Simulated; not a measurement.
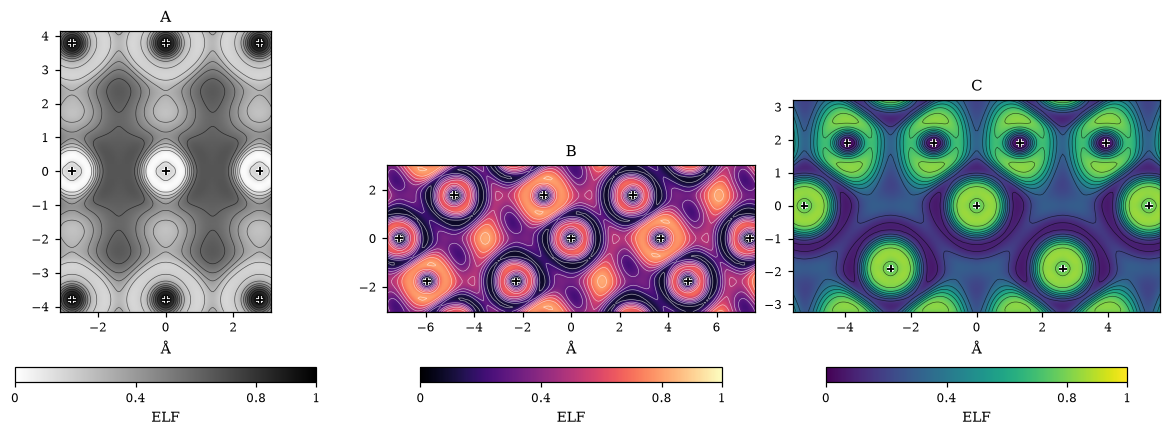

The ELF of 3 systems, each on a plane through atoms (crosses mark nuclei in the plane).

These are results of DFT r2SCAN, scalar-relativistic, plane waves, PAW, not measurements.

System 1: HfC, the (110) plane of the conventional cell. Space group P6₃/mmc.

System 2: Al$_{3}$Cu, the (100) plane of the conventional cell. Space group P4/mmm; a cell that goes back to a database of computed crystals (as listed there, or changed since), not necessarily the ambient phase; computed without spin polarisation.

```
Al Cu
1.0
     2.77378    0.00000    0.00000
     0.00000    2.77378    0.00000
     0.00000    0.00000    7.59186
Al Cu
3 1
Cartesian
  0.0000 0.0000 3.7959
  1.3869 1.3869 1.6903
  1.3869 1.3869 5.9016
  0.0000 0.0000 0.0000
```

System 3: Ti$_{2}$C, the (110) plane of the conventional cell. Space group R-3m; a cell that goes back to a database of computed crystals (as listed there, or changed since), not necessarily the ambient phase; computed without spin polarisation.

**Which map belongs to which system?**

Panel A is system 2, Al$_{3}$Cu: the plane holds Al and Cu. Al–Al (2.77 Å): the ELF peaks at about 0.65 between the atoms. Panel B is system 3, Ti$_{2}$C: the plane holds Ti and C. Ti–C (2.11 Å): the ELF peaks at about 0.80 in the valence shell of C, 0.7 Å from its nucleus, and is about 0.25 at the midpoint. Panel C is system 1, HfC: the plane holds Hf and C. Hf–C (2.32 Å): the ELF peaks at about 0.80 in the valence shell of C, 0.7 Å from its nucleus, and is about 0.20 at the midpoint; no localised pair shows between them.

Timing: 3 timed runs behind this (r2SCAN cell relaxation; inputs of 3 to 4 atoms) took 41 s to 8.5 min of wall time each, on one thread of various AMD EPYC and Intel Xeon processors. Launch command: `dft run input.yaml --threads 1 --pin off --max-ram 2560MiB --backend cpu --events-out ev --progress --plain --runs-dir out`. The hosts were shared, so the times are rough. The program was a development build.
